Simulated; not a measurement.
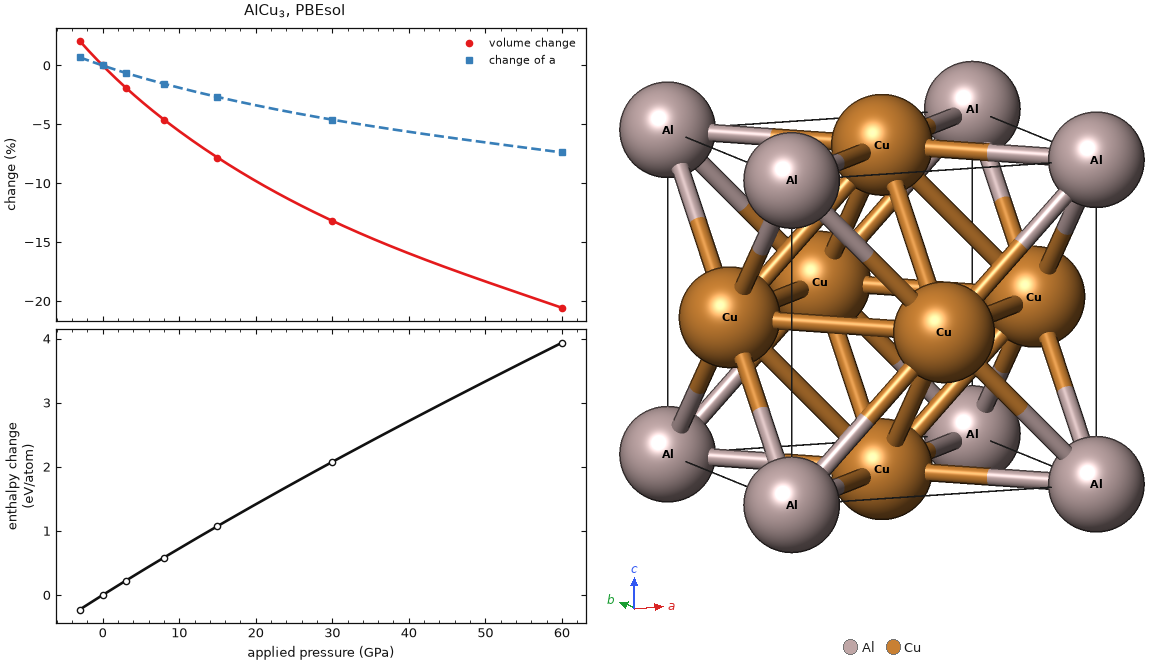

The picture above shows the volume change, change of a and enthalpy change against applied pressure for AlCu₃, space group Pm-3m (No. 221). The conventional cell is drawn beside the plot.

Starting cell:
```cif
data_structure
_symmetry_space_group_name_H-M 'P 1'
_symmetry_Int_Tables_number 1
_cell_length_a 3.6319
_cell_length_b 3.6319
_cell_length_c 3.6319
_cell_angle_alpha 90.000
_cell_angle_beta 90.000
_cell_angle_gamma 90.000
_cell_volume 47.91
loop_
_atom_site_label
_atom_site_type_symbol
_atom_site_fract_x
_atom_site_fract_y
_atom_site_fract_z
_atom_site_occupancy
Al1 Al 0.00000 0.00000 0.00000 1
Cu1 Cu 0.50000 0.50000 0.00000 1
Cu2 Cu 0.50000 0.00000 0.50000 1
Cu3 Cu 0.00000 0.50000 0.50000 1
```

How it was computed, with an electronic-structure code: volume, enthalpy and cell of a crystal along a series of hydrostatic pressures at zero temperature, keeping its symmetry; changes are against the given cell; the k mesh follows the cell and the gap; plane waves with PAW datasets, Γ-centred k mesh; energies extrapolated to zero smearing. Level: PBEsol, no spin polarisation.

- wave cutoff: 420 eV
- occupations: Gaussian
- k mesh at zero pressure: 12×12×12
- smearing width at zero pressure: 0.1 eV

The change of b equals the change of a; the change of c equals the change of a.

**What does the volume change do across the range?**

It falls from 2.08 % at applied pressure −3 GPa to −20.56 % at 60 GPa.

**Read off the course of the change of a.**

It falls from 0.69 % at applied pressure −3 GPa to −7.38 % at 60 GPa.

Note: far from the equilibrium volume.

The computed values:

```tsv
applied pressure (GPa)	volume change (%)	change of a (%)	enthalpy change (eV/atom)
-3	2.08	0.69	-0.23
0	0.00	0.00	0.00
3	-1.87	-0.63	0.22
8	-4.59	-1.55	0.58
15	-7.81	-2.67	1.07
30	-13.18	-4.60	2.08
60	-20.56	-7.38	3.93
```

Time and hardware: 7 timed runs behind this (inputs of 4 atoms) needed 46 to 64 s of wall time each (median 52 s), on one thread of AMD EPYC 7R43 (Zen 3) or Intel Xeon at 2.5 GHz (Skylake/Cascade Lake). Among them: PBEsol cell relaxation, 46 s. Launch command of the longest: `dft run input.yaml --threads 1 --pin off --max-ram 2560MiB --backend cpu --events-out ev --progress --plain --runs-dir out`. The hosts were shared with other jobs. The program was a development build.
